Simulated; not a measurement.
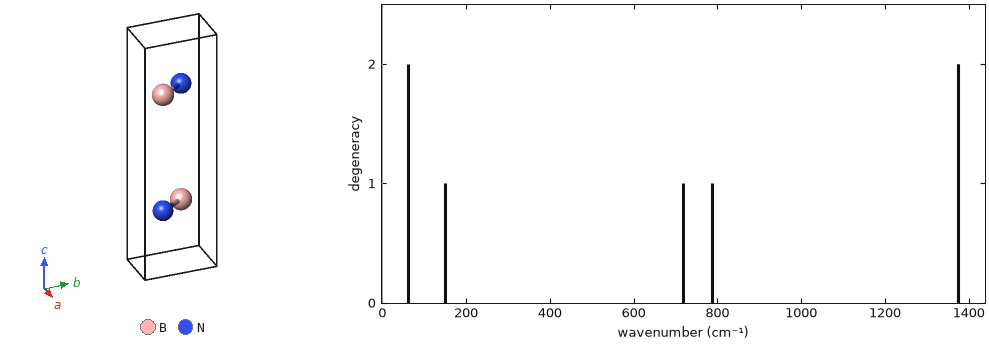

The picture above shows the zone-centre optical phonon frequencies (the three acoustic modes are left out) for BN, space group P6_3/mmc (No. 194). The conventional cell is drawn beside the plot.

Structure:
```
CELL_PARAMETERS angstrom
2.49846 0.00000 0.00000
-1.24923 2.16373 0.00000
0.00000 0.00000 6.24922
ATOMIC_POSITIONS crystal
B 0.33333 0.66667 0.25000
B 0.66667 0.33333 0.75000
N 0.33333 0.66667 0.75000
N 0.66667 0.33333 0.25000
```

Calculation: harmonic phonon frequencies at the zone centre with atoms at rest in the given cell, without the long-range term of polar modes, the three translations left out, imaginary frequencies are negative; plane waves with PAW datasets, Γ-centred k mesh. Level: PBEsol, no spin polarisation.

| setting | value |
| --- | --- |
| wave cutoff | 420 eV |
| k mesh | 12×12×4 |
| occupations | fixed |
| pressure | 3 GPa |
| phonon method | linear response |

This calculation gives: highest mode 1374.3 cm⁻¹ and lowest optical mode 61.6 cm⁻¹.

Now the cell is compressed by 7.8 % in volume, to 7.79 Å³/atom, with shape and atoms relaxed (pressure 8 GPa against 3). Predict the effect.

The highest mode rises from 1374.3 to 1393.0 cm⁻¹ (+1.4 %) and the lowest optical mode rises from 61.6 to 87.4 cm⁻¹ (+42 %). The shift of the highest mode amounts to a Grüneisen parameter of 0.17.

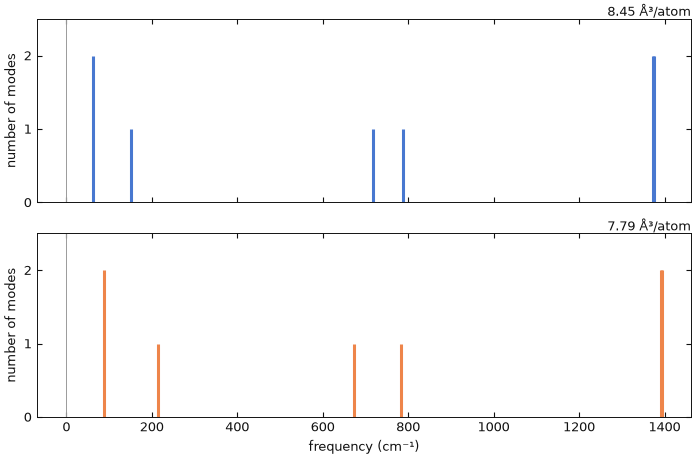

The two results together.

Cost: of two timed runs behind this (PBEsol phonon), the shorter took 75 s of wall time and the longer 1.9 min, on one thread of Arm Neoverse N1. Launch command: `dft run input.yaml --threads 1 --pin off --max-ram 1228MiB --backend cpu --events-out ev --progress --plain --runs-dir out`. The hosts were shared with other jobs. The program was a development build.
